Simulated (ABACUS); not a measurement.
# Run report: Pb, geometry relaxation (part 2 of 2)

Continued. System: Pb (Fm-3m, 1 atom in the cell). Method: Kohn-Sham DFT of a periodic cell, revPBE, GBRV ultrasoft 1.5 PBE, no spin polarisation (ABACUS 3.10.1); cutoff 544.23 eV, 7×7×7 k-mesh, fermi-dirac of 0.05 eV. The structure derives from an entry of the Crystallography Open Database.

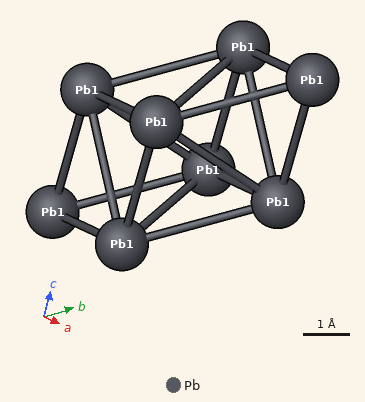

Figure 1. The geometry at step 1 of the log (ball-and-stick view of the cell of the calculation, seen slightly off an axis; atoms are numbered from 1 in the order of the input).

## What the program printed, continued
```
 Relaxation is not converged yet!
CARTESIAN COORDINATES ( UNIT =       6.614432328200 Bohr ).
    atom                   x                   y                   z     mag                  vx                  vy                  vz
tauc_Pb1            0.0000000000        0.0000000000        0.0000000000  0.0000        0.0000000000        0.0000000000        0.0000000000

                          Volume (Bohr^3) = 227.800914
                             Volume (A^3) = 33.756572

 Lattice vectors: (Cartesian coordinate: in unit of a_0)
            +0.000000           +0.732851           +0.732851
            +0.732851           +0.000000           +0.732851
            +0.732851           +0.732851           +0.000000
 Reciprocal vectors: (Cartesian coordinate: in unit of 2 pi/a_0)
            -0.682267           +0.682267           +0.682267
            +0.682267           -0.682267           +0.682267
            +0.682267           +0.682267           -0.682267

 -------------------------------------------
 STEP OF RELAXATION : 2
 -------------------------------------------

[... set-up of the moved cell ...]

 PW ALGORITHM --------------- ION=   2  ELEC=   1--------------------------------
 Notice: Threshold on eigenvalues was too large.
 hsover_error=0.140000 > DRHO=0.000019
 Origin diag ethr = 0.010000
 New diag ethr = 0.000000

 Density error is 0.000012588139
                          Error Threshold = 0.000000133574
----------------------------------------------------------
     Energy           Rydberg                 eV
----------------------------------------------------------
 E_KohnSham     -164.2135083043      -2234.2394015093
 E_Harris       -164.2153477024      -2234.2644278038
 E_Fermi        0.7177760158         9.7658437029
----------------------------------------------------------

[... 2 further cycles ...]
 PW ALGORITHM --------------- ION=   2  ELEC=   4--------------------------------

 Density error is 0.000000001895
                          Error Threshold = 0.000000000345
----------------------------------------------------------
     Energy           Rydberg                 eV
----------------------------------------------------------
 E_KohnSham     -164.2135157502      -2234.2395028150
 E_KS(sigma->0) -164.2134083416      -2234.2380414459
 E_Harris       -164.2135974026      -2234.2406137539
 E_band         -3.8228432181        -52.0124503272
 E_one_elec     -36.2162885017       -492.7478840355
 E_Hartree      28.1082182892        382.4319293605
 E_xc           -63.4128872730       -862.7765935439
 E_Ewald        -92.6923434474       -1261.1440318578
 E_entropy(-TS) -0.0002148172        -0.0029227384
 E_descf        0.0000000000         0.0000000000
 E_exx          0.0000000000         0.0000000000
 E_Fermi        0.7174178750         9.7609709468
----------------------------------------------------------

 charge density convergence is achieved
 final etot is -2234.23950281504 eV
 EFERMI = 9.76097094678 eV

 STATE ENERGY(eV) AND OCCUPATIONS    NSPIN == 1
[... levels at 5 further k points ...]

------------------------------------------------------------------------------------------
 TOTAL-FORCE (eV/Angstrom)
------------------------------------------------------------------------------------------
                       Pb1         0.0000000000         0.0000000000         0.0000000000
------------------------------------------------------------------------------------------

----------------------------------------------------------------
 TOTAL-STRESS (KBAR)
----------------------------------------------------------------
        -7.4985045275        -0.0000000000        -0.0000000000
         0.0000000000        -7.4985045275         0.0000000000
        -0.0000000000         0.0000000000        -7.4985045275
----------------------------------------------------------------
 TOTAL-PRESSURE: -7.498505 KBAR

 Largest gradient in force is 0.000000 eV/A.
 Threshold is 0.020000 eV/A.

 Largest gradient in stress is 7.498505 kbar.
 Threshold is 1.000000 kbar.

 Relaxation is not converged yet!
CARTESIAN COORDINATES ( UNIT =       6.614432328200 Bohr ).
    atom                   x                   y                   z     mag                  vx                  vy                  vz
tauc_Pb1            0.0000000000        0.0000000000        0.0000000000  0.0000        0.0000000000        0.0000000000        0.0000000000

                          Volume (Bohr^3) = 223.122343
                             Volume (A^3) = 33.063280

 Lattice vectors: (Cartesian coordinate: in unit of a_0)
            +0.000000           +0.727800           +0.727800
            +0.727800           +0.000000           +0.727800
            +0.727800           +0.727800           +0.000000
 Reciprocal vectors: (Cartesian coordinate: in unit of 2 pi/a_0)
            -0.687002           +0.687002           +0.687002
            +0.687002           -0.687002           +0.687002
            +0.687002           +0.687002           -0.687002

 -------------------------------------------
 STEP OF RELAXATION : 3
 -------------------------------------------

[... set-up of the moved cell ...]

 PW ALGORITHM --------------- ION=   3  ELEC=   1--------------------------------
 Notice: Threshold on eigenvalues was too large.
 hsover_error=0.140000 > DRHO=0.000023
 Origin diag ethr = 0.010000
 New diag ethr = 0.000000

 Density error is 0.000019023798
                          Error Threshold = 0.000000160893
----------------------------------------------------------
     Energy           Rydberg                 eV
----------------------------------------------------------
 E_KohnSham     -164.2136280541      -2234.2410307889
 E_Harris       -164.2091052974      -2234.1794955266
 E_Fermi        0.7375188553         10.0344588140
----------------------------------------------------------

[... 2 further cycles ...]
 PW ALGORITHM --------------- ION=   3  ELEC=   4--------------------------------

 Density error is 0.000000002306
                          Error Threshold = 0.000000000390
----------------------------------------------------------
     Energy           Rydberg                 eV
----------------------------------------------------------
 E_KohnSham     -164.2136356198      -2234.2411337244
 E_KS(sigma->0) -164.2135244580      -2234.2396212905
 E_Harris       -164.2135926760      -2234.2405494450
 E_band         -3.5397896380        -48.1613087986
 E_one_elec     -35.2074208316       -479.0215351933
 E_Hartree      27.7520281405        377.5857137665
 E_xc           -63.4222761493       -862.9043357604
 E_Ewald        -93.3357444557       -1269.8979516694
 E_entropy(-TS) -0.0002223236        -0.0030248678
 E_descf        0.0000000000         0.0000000000
 E_exx          0.0000000000         0.0000000000
 E_Fermi        0.7379023053         10.0396759194
----------------------------------------------------------

 charge density convergence is achieved
 final etot is -2234.24113372442 eV
 EFERMI = 10.03967591942 eV

 STATE ENERGY(eV) AND OCCUPATIONS    NSPIN == 1
 1/5 kpoint (Cartesian) = 0.00000 0.00000 0.00000 (893 pws)
       1      -6.951750       0.005831
       2      -6.951750       0.005831
       3      -6.951750       0.005831
       4      -6.846156       0.005831
       5      -6.846156       0.005831
       6      -1.074638       0.005831
       7      16.879648       0.000000
       8      16.879648       0.000000
       9      16.879648       0.000000
      10      18.212163       0.000000
      11      19.826876       0.000000

 2/5 kpoint (Cartesian) = 0.09814 0.09814 0.09814 (893 pws)
       1      -6.951584       0.046647
       2      -6.933134       0.046647
       3      -6.933134       0.046647
       4      -6.844162       0.046647
       5      -6.844162       0.046647
       6      -0.717467       0.046647
       7      13.773246       0.000000
       8      16.484702       0.000000
       9      16.484702       0.000000
      10      18.226422       0.000000
      11      19.104368       0.000000

 3/5 kpoint (Cartesian) = 0.19629 0.19629 0.19629 (887 pws)
       1      -6.955610       0.046647
       2      -6.926732       0.046647
       3      -6.926732       0.046647
       4      -6.803220       0.046647
       5      -6.803220       0.046647
       6       0.324831       0.046647
       7       9.808487       0.046194
       8      15.778839       0.000000
       9      15.778839       0.000000
      10      18.197912       0.000000
      11      18.689564       0.000000

 4/5 kpoint (Cartesian) = 0.29443 0.29443 0.29443 (878 pws)
       1      -6.962712       0.046647
       2      -6.940511       0.046647
       3      -6.940511       0.046647
       4      -6.750406       0.046647
       5      -6.750406       0.046647
       6       1.734918       0.046647
       7       6.855595       0.046647
       8      15.307496       0.000000
       9      15.307496       0.000000
      10      18.192183       0.000000
      11      18.771247       0.000000

 5/5 kpoint (Cartesian) = 0.00000 0.00000 0.19629 (889 pws)
       1      -6.974685       0.034985
       2      -6.909232       0.034985
       3      -6.909232       0.034985
       4      -6.870734       0.034985
       5      -6.828395       0.034985
       6      -0.598483       0.034985
       7      14.500602       0.000000
       8      15.369882       0.000000
       9      15.369882       0.000000
      10      18.246559       0.000000
      11      18.499077       0.000000

------------------------------------------------------------------------------------------
 TOTAL-FORCE (eV/Angstrom)
------------------------------------------------------------------------------------------
                       Pb1         0.0000000000         0.0000000000         0.0000000000
------------------------------------------------------------------------------------------

----------------------------------------------------------------
 TOTAL-STRESS (KBAR)
----------------------------------------------------------------
         0.0681911009         0.0000000000         0.0000000000
        -0.0000000000         0.0681911009         0.0000000000
         0.0000000000         0.0000000000         0.0681911009
----------------------------------------------------------------
 TOTAL-PRESSURE: 0.068191 KBAR

 Largest gradient in force is 0.000000 eV/A.
 Threshold is 0.020000 eV/A.

 Largest gradient in stress is 0.068191 kbar.
 Threshold is 1.000000 kbar.

 Relaxation is converged!

 --------------------------------------------
 !FINAL_ETOT_IS -2234.2411337244170682 eV
 --------------------------------------------
```

## Standard output
```
ABACUS v3.10.1

               Atomic-orbital Based Ab-initio Computation at UStc

 dft_functional readin is: revpbe
 dft_functional in pseudopot file is: PBE
 Please make sure this is what you need

%%%%%%%%%%%%%%%%%%%%%%%%%%%%%%%%%%%%%%%%%%%%%%%%%%%%%%%%%%%%%%%%%%%%%%%%%%%%%%%%%%%%%%%%%%%%%%%%%%%%%%%%%
 Warning: the number of valence electrons in pseudopotential > 4 for Pb: [Xe] 4f14 5d10 6s2 6p2
 Pseudopotentials with additional electrons can yield (more) accurate outcomes, but may be less efficient.
 If you're confident that your chosen pseudopotential is appropriate, you can safely ignore this warning.
%%%%%%%%%%%%%%%%%%%%%%%%%%%%%%%%%%%%%%%%%%%%%%%%%%%%%%%%%%%%%%%%%%%%%%%%%%%%%%%%%%%%%%%%%%%%%%%%%%%%%%%%%

 UNIFORM GRID DIM        : 27 * 27 * 27
 UNIFORM GRID DIM(BIG)   : 40 * 40 * 40
 UNIFORM GRID DIM(DENSE) : 40 * 40 * 40
 ---------------------------------------------------------
 Cell relaxation calculations
 ---------------------------------------------------------
 SPIN    KPOINTS         PROCESSORS  THREADS
 1       20              4           4
 ---------------------------------------------------------
 Use plane wave basis
 ---------------------------------------------------------
 ELEMENT NATOM       XC
 Pb      1
 ---------------------------------------------------------
 Initial plane wave basis and FFT box
 ---------------------------------------------------------
 -------------------------------------------
 STEP OF RELAXATION : 1
 -------------------------------------------
 START CHARGE      : atomic
 ITER       ETOT/eV          EDIFF/eV         DRHO
 DA1     -2.23420578e+03   0.00000000e+00   1.7227e-03
 DA2     -2.23421009e+03  -4.31029234e-03   9.8637e-05
 DA3     -2.23421018e+03  -9.78916784e-05   1.1438e-05
 DA4     -2.23421020e+03  -1.42541052e-05   6.3720e-08
 DA5     -2.23421020e+03  -9.20573663e-07   6.3968e-09
----------------------------------------------------------------
 TOTAL-STRESS (KBAR)
----------------------------------------------------------------
        38.4747411172         0.0000000000        -0.0000000000
        -0.0000000000        38.4747411172         0.0000000000
         0.0000000000        -0.0000000000        38.4747411172
----------------------------------------------------------------
 TOTAL-PRESSURE: 38.474741 KBAR

 ETOT DIFF (eV)       : 0.000000
 LARGEST GRAD (eV/A)  : 0.000000
 -------------------------------------------
 STEP OF RELAXATION : 2
 -------------------------------------------
 ITER       ETOT/eV          EDIFF/eV         DRHO
 DA1     -2.23423940e+03   0.00000000e+00   1.2588e-05
 DA2     -2.23423949e+03  -9.21151083e-05   2.1218e-06
 DA3     -2.23423950e+03  -8.42174094e-06   4.8329e-08
 DA4     -2.23423950e+03  -7.68909476e-07   1.8954e-09
----------------------------------------------------------------
 TOTAL-STRESS (KBAR)
----------------------------------------------------------------
        -7.4985045275        -0.0000000000        -0.0000000000
         0.0000000000        -7.4985045275         0.0000000000
        -0.0000000000         0.0000000000        -7.4985045275
----------------------------------------------------------------
 TOTAL-PRESSURE: -7.498505 KBAR

 ETOT DIFF (eV)       : -0.029304
 LARGEST GRAD (eV/A)  : 0.000000
 -------------------------------------------
 STEP OF RELAXATION : 3
 -------------------------------------------
 ITER       ETOT/eV          EDIFF/eV         DRHO
 DA1     -2.23424103e+03   0.00000000e+00   1.9024e-05
 DA2     -2.23424112e+03  -9.30231611e-05   2.9179e-06
 DA3     -2.23424113e+03  -8.78029431e-06   5.4594e-08
 DA4     -2.23424113e+03  -1.13206571e-06   2.3056e-09
----------------------------------------------------------------
 TOTAL-STRESS (KBAR)
----------------------------------------------------------------
         0.0681911009         0.0000000000         0.0000000000
        -0.0000000000         0.0681911009         0.0000000000
         0.0000000000         0.0000000000         0.0681911009
----------------------------------------------------------------
 TOTAL-PRESSURE: 0.068191 KBAR

 ETOT DIFF (eV)       : -0.001631
 LARGEST GRAD (eV/A)  : 0.000000
```

## Trajectory as extended XYZ (Å, eV, eV/Å), 3 frames, from step=0 to step=2
```
1
Lattice="0.0000 2.4750 2.4750 2.4750 0.0000 2.4750 2.4750 2.4750 0.0000" Properties=species:S:1:pos:R:3:forces:R:3 step=0 energy=-2234.21020 pressure_GPa=3.85
Pb    0.0000    0.0000    0.0000    0.0000   0.0000   0.0000
1
Lattice="0.0000 2.5651 2.5651 2.5651 0.0000 2.5651 2.5651 2.5651 0.0000" Properties=species:S:1:pos:R:3:forces:R:3 step=1 energy=-2234.23950 pressure_GPa=-0.75
Pb    0.0000    0.0000    0.0000    0.0000   0.0000   0.0000
1
Lattice="0.0000 2.5474 2.5474 2.5474 0.0000 2.5474 2.5474 2.5474 0.0000" Properties=species:S:1:pos:R:3:forces:R:3 step=2 energy=-2234.24113 pressure_GPa=0.01
Pb    0.0000    0.0000    0.0000    0.0000   0.0000   0.0000
```

The run was set up as follows.

## Input
```
INPUT_PARAMETERS
suffix              Pb
calculation         cell-relax
basis_type          pw
pseudo_dir          ./
symmetry            1
dft_functional      revpbe
ecutwfc             40
pseudo_rcut         10
nspin               1
nbands              11
ks_solver           dav
smearing_method     fd
smearing_sigma      0.00367493
scf_thr             1e-08
scf_nmax            100
mixing_type         broyden
mixing_beta         0.7
cal_force           1
cal_stress          1
ecutrho             320
relax_nmax          60
force_thr_ev        0.02
relax_method        cg
out_stru            1
stress_thr          1
kpar                4
```

## File STRU
```
ATOMIC_SPECIES
Pb 207.2000 pb_pbe_v1.uspp.F.UPF

LATTICE_CONSTANT
6.6144323282

LATTICE_VECTORS
0.0000000000 0.7071067812 0.7071067812
0.7071067812 0.0000000000 0.7071067812
0.7071067812 0.7071067812 0.0000000000

ATOMIC_POSITIONS
Cartesian

Pb
0.0
1
0.0000000000 0.0000000000 0.0000000000 1 1 1
```

## File KPT
```
K_POINTS
0
Gamma
7 7 7 0 0 0
```

Launch command:
```bash
OMP_NUM_THREADS=1 mpirun -np 4 abacus > log
```

## Key numbers

| quantity | value |
| --- | --- |
| outcome | converged |
| space group (tolerance 0.01 Å) | Fm-3m (225) |
| electrons treated | 14 |
| free energy | −2234.2411 eV |
| Fermi energy | 10.040 eV |
| gap on the k-point mesh | none (metallic) |
| pressure | 0.01 GPa |
| final volume | 33.06 Å³ |
| largest force (length of the vector) at the end | under 0.001 eV/Å |
| final cell | a = 3.603 Å, b = 3.603 Å, c = 3.603 Å, α = 60.00°, β = 60.00°, γ = 60.00° |
| hardware | 4 threads of Intel Xeon (Sapphire Rapids), 16 GiB of memory available, shared host |

## Notes

Spin–orbit coupling is left out, which matters for Pb.
